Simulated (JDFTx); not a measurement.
**A series of single points on TiPt**

System: TiPt (2 atoms in the cell).
Method: Kohn-Sham DFT of a periodic cell, PBE, PseudoDojo-SR-PBE-0.5-standard, no spin polarisation (JDFTx 1.7.0 (patched build)).

The 7 runs differ only in the geometry, by an even scaling of the cell at fixed fractional positions. The structure derives from an entry of the Crystallography Open Database.

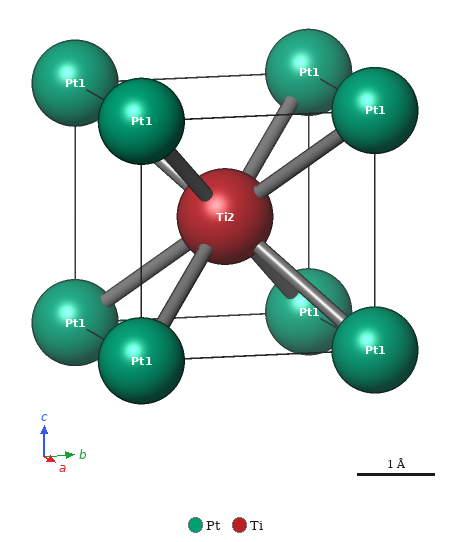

Figure 1. The structure of run 4 (ball-and-stick view of the cell of the calculation, seen slightly off an axis; atoms are numbered from 1 in the order of the input).

## Input of run 4
```
lattice \
    6.0320057898     0.0000000000     0.0000000000 \
    0.0000000000     6.0320057898     0.0000000000 \
    0.0000000000     0.0000000000     6.0320057898
coords-type Lattice
ion Pt     0.0000000000     0.0000000000     0.0000000000 1
ion Ti     0.5000000000     0.5000000000     0.5000000000 1

ion-species pseudo/Pt.upf
ion-species pseudo/Ti.upf
elec-cutoff 42 336
elec-ex-corr gga-PBE
kpoint-folding 8 8 8
elec-smearing Fermi 0.0018374661
elec-n-bands 22
electronic-SCF nIterations 100 energyDiffThreshold 1e-09
electronic-minimize nIterations 30 energyDiffThreshold 1e-7
forces-output-coords Cartesian

dump-name run.$VAR
dump End Ecomponents EigStats BandEigs Kpoints Forces Stress ElecDensity Dtot KEdensity
```

Command:
```bash
jdftx -c 1 -i TiPt.in -o TiPt.out
```

Run 5 differs from it as follows:
```diff
-    6.0320057898     0.0000000000     0.0000000000 \
-    0.0000000000     6.0320057898     0.0000000000 \
-    0.0000000000     0.0000000000     6.0320057898
+    6.0719540122     0.0000000000     0.0000000000 \
+    0.0000000000     6.0719540122     0.0000000000 \
+    0.0000000000     0.0000000000     6.0719540122
```

## Results, with one run withheld

| run | volume per atom (Å³) | free energy per atom, from the lowest run given (meV) | pressure (GPa) |
| --- | --- | --- | --- |
| 1 | 15.286 | 23.72 | 10.33 |
| 2 | 15.611 | 7.45 | 5.73 |
| 3 | 15.936 | 0.00 | 1.63 |
| 4 | 16.261 | 0.43 | −2.04 |
| 5 | 16.587 | ? | ? |
| 6 | 16.912 | 21.67 | −8.24 |
| 7 | 17.237 | 41.05 | −10.85 |

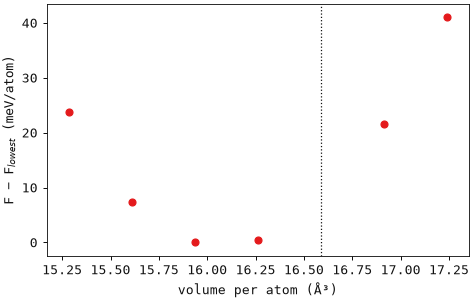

Figure 2. Free energy per atom of the runs given; the dotted line marks run 5.

What should run 5 give?

A cubic polynomial in V^(−2/3) (the Birch–Murnaghan form), fitted to the 6 runs given, misses them by at most 0.01 meV per atom. With x = V^(−2/3) − 0.15630 Å⁻², it reads F = −0.34746 − 1130 x + 8.3322e+05 x² + 1.5436e+06 x³ (meV per atom). At run 5 it gives 7.91 meV per atom, and the run itself gives 7.91. The slope of the fit gives a pressure −dF/dV of −5.29 GPa there, and the run prints −5.32 GPa. The fit has its minimum at 16.079 Å³ per atom, where V d²F/dV² gives 183 GPa: the bulk modulus at this level, since symmetry fixes the shape and the positions.

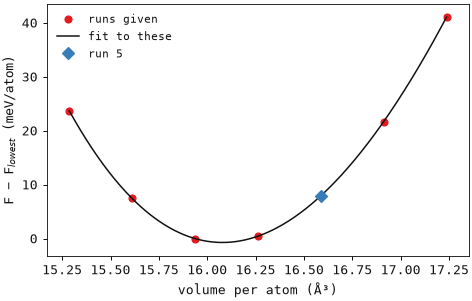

Figure 3. The fit and the withheld run.

## Some lines of the output (run 5)
```
[...]
unit cell volume = 223.865
     Etot =     -179.5411647049220392
        F =     -179.5421754704453576
	HOMO-LUMO gap: +0.002132
	Optical gap  : +0.015905 at state 22 ( [ +0.125000 +0.375000 +0.375000 ] spin 0 )
```

Notes: Spin–orbit coupling is left out, which matters for Pt.

Run times: 7 timed runs behind this (PBE equation of state; inputs of 2 atoms) took 1.8 to 2.8 min of wall time each (median 2.5 min), on one thread of Arm Neoverse V1. The hosts were shared with other jobs, which can slow a run.
